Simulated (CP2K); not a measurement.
System: MgRh.

```
Rh Mg
1.0
     3.09920   -3.09920    0.00000
     3.09920    3.09920    0.00000
     0.00000    0.00000    3.09920
Rh Mg
2 2
Direct
  0.49260 0.00000 0.50730
  0.99260 0.50000 0.50730
  0.00675 0.00205 0.99993
  0.50675 0.50205 0.99993
```

Space group P1; changed on purpose from its base cell (atoms moved at random by about 0.05 A); not relaxed (largest force 0.4 eV/Å); computed pressure about 5 GPa in this cell.

Theory: Kohn-Sham DFT of a periodic cell, PBE, GTH-PBE with UZH-TZVP basis in CP2K 2026.2.

Question: Predict the electron localisation function between the atoms.

Answer: Mg–Rh (2.62 Å): the ELF is about 0.30 at the midpoint.
Mg–Rh (2.66 Å): the ELF is about 0.30 at the midpoint: no localised pair shows between them.
Mg–Rh (2.71 Å): the ELF is about 0.30 at the midpoint: no localised pair shows between them.
Mg–Rh (2.75 Å): the ELF is about 0.30 at the midpoint: no localised pair shows between them.

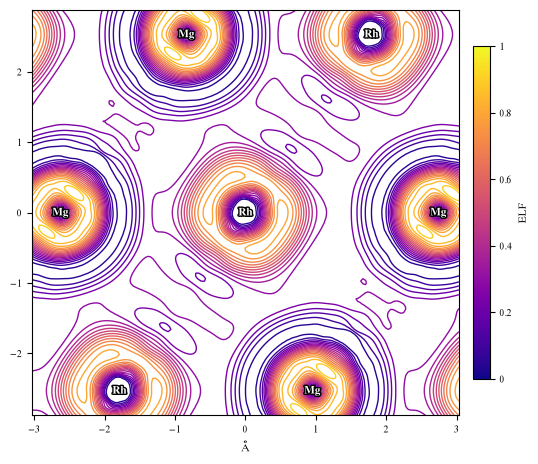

Computed electron localisation function on the (111) plane of the standardised cell. 

Run time: the PBE single point behind this (2 atoms in its input) took 84 s (wall time) on one thread of Arm Neoverse V2. Launch command: `OMP_NUM_THREADS=1 cp2k.psmp -i mgrh_scf.inp -o mgrh_scf.out`. The host was shared, so the time is rough.
